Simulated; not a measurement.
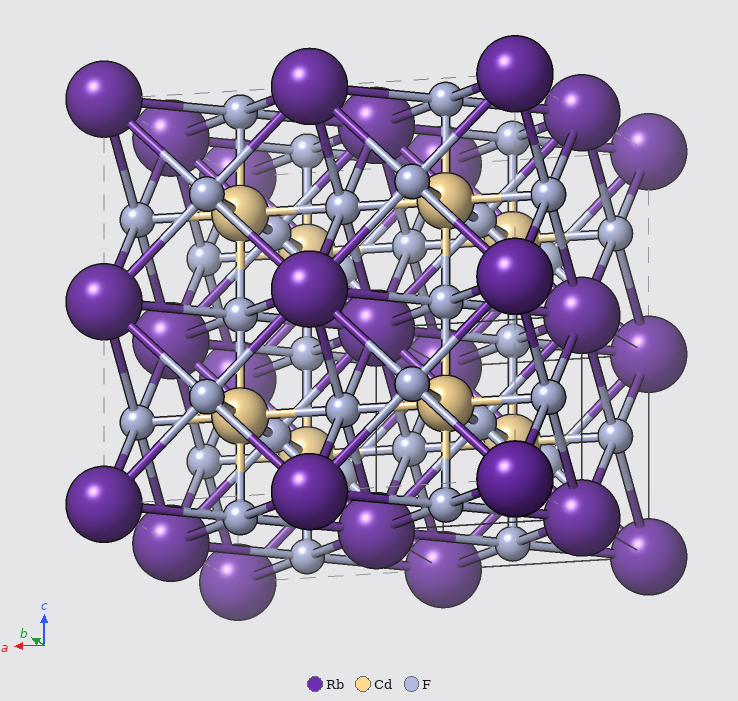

A ball-and-stick rendering, viewed from a general direction. Solid lines give the conventional unit cell, repeated here 2×2×2 times. Cell: a = 4.416 Å, b = 4.416 Å, c = 4.217 Å, α = 90.00°, β = 90.00°, γ = 90.00°.

Describe the arrangement of the atoms.

The formula is RbCdF₃. The structure has P4/mmm (No. 123) symmetry and a primitive tetragonal lattice. Cell content 1 Rb, 1 Cd, 3 F; Z = 1. The Rb atoms are each bonded to twelve F in a cuboctahedral arrangement at about 3.1 Å. Cd is linked to six F in an octahedral arrangement at about 2.1 to 2.2 Å. Each F atom is coordinated by four Rb and two Cd in a distorted octahedral arrangement (about 3.1 Å to Rb, 2.1 to 2.2 Å to Cd). The bonds build a three-dimensional framework.

Origin of the cell: a structure listed in the Materials Project. Earlier steps of the study may have refined or changed the cell and positions. It went into a calculation with the program.

Cost: the run behind this (5 atoms in its input, 3 SCF iterations) took 32 s (wall time) on one thread of Arm Neoverse V2, with a peak memory of 0.57 GiB. The host was shared, and the program was a development build.
